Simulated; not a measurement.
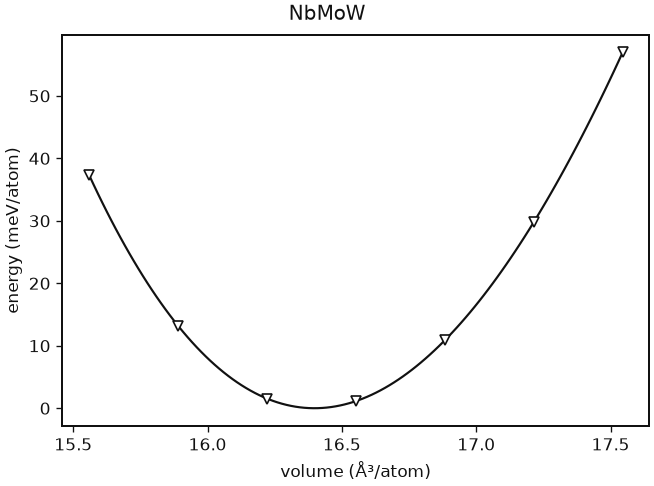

The picture above shows the energy against volume for NbMoW, space group Fmm2 (No. 42).

Structure:
```yaml
crystal:
  lattice:
    - [0.00000, 2.27316, 6.80817]
    - [1.60428, 0.00000, 6.80817]
    - [1.60428, 2.27316, 0.00000]
  atoms:
    - { symbol: W, position: [0.66307, 0.66307, 0.33693] }
    - { symbol: Mo, position: [0.00325, 0.00325, 0.99675] }
    - { symbol: Nb, position: [0.33368, 0.33368, 0.66632] }
```

Calculation: plane-wave DFT, no spin polarisation; energies at scaled volumes of the given cell, shape and fractions fixed, counted from the fit's minimum, third-order Birch-Murnaghan fit. Level: r2SCAN.

k mesh 10×10×10; occupations Fermi–Dirac; smearing width 0.05 eV; potentials built-in PAW; wave cutoff 500 eV; density cutoff 2000 eV.

From this curve and the settings, what does the calculation give for the pressure at the same points?

The pressure falls from 14.90 GPa at volume 15.56 Å³/atom to −15.02 GPa at 17.55 Å³/atom, and changes sign near 16.40 Å³/atom.

| volume (Å³/atom) | pressure (GPa) |
| --- | --- |
| 15.56 | 14.90 |
| 15.89 | 8.57 |
| 16.22 | 2.83 |
| 16.55 | −2.34 |
| 16.88 | −7.01 |
| 17.21 | −11.22 |
| 17.55 | −15.02 |

Note: the atomic fractions, and in a volume scan the shape, are frozen while scaling, which makes layered, chain and framework solids too stiff.

A run of the r2SCAN equation of state behind this (3 atoms in its input) took 2.2 min on 2 threads of Arm Neoverse V2. The host was shared with other jobs. The program was a development build.
